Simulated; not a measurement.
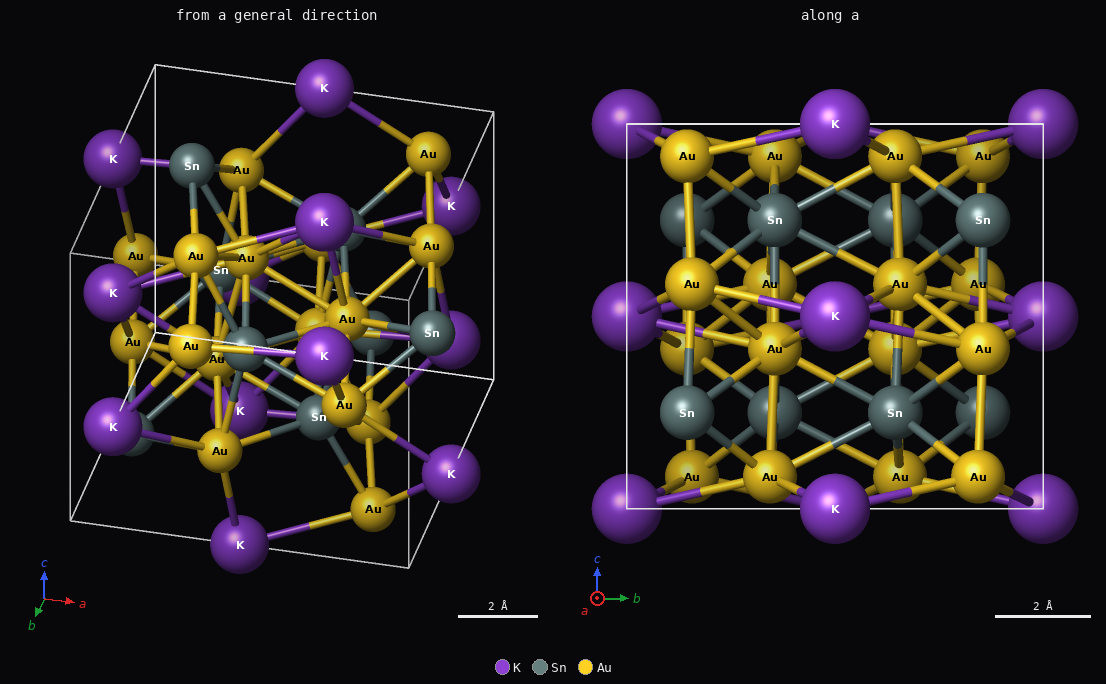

We look at a ball-and-stick model of the crystal from a general direction and along the a axis. The conventional unit cell is outlined; an atom on or near a face, edge or corner is repeated at each equivalent position.

Edges and angles: a = 8.847 Å, b = 8.847 Å, c = 8.178 Å, α = 90.00°, β = 90.00°, γ = 90.00°.

Q: What composition does the cell have?

A: KSn2Au4. The cell holds 4 K, 8 Sn, 16 Au, counting shared atoms by their share.

Q: Identify the Bravais lattice.

A: Body-centred tetragonal.

The structure was taken from a structure as deposited in the Crystallography Open Database. The atoms were relaxed in a fixed cell with DFT, PBE, plane-wave PAW, scalar-relativistic, frozen cores.

At this level of theory the cell isn't at rest (compressed, at 5 GPa), so its distances can differ from those at equilibrium, the more so the softer the solid.

Time and hardware: the run behind this (14 atoms in its input) took 15 min of wall time on one thread of AMD EPYC (Zen 3), with a peak memory of 1.4 GiB. The host was shared, so the time is rough. The program was a development build.
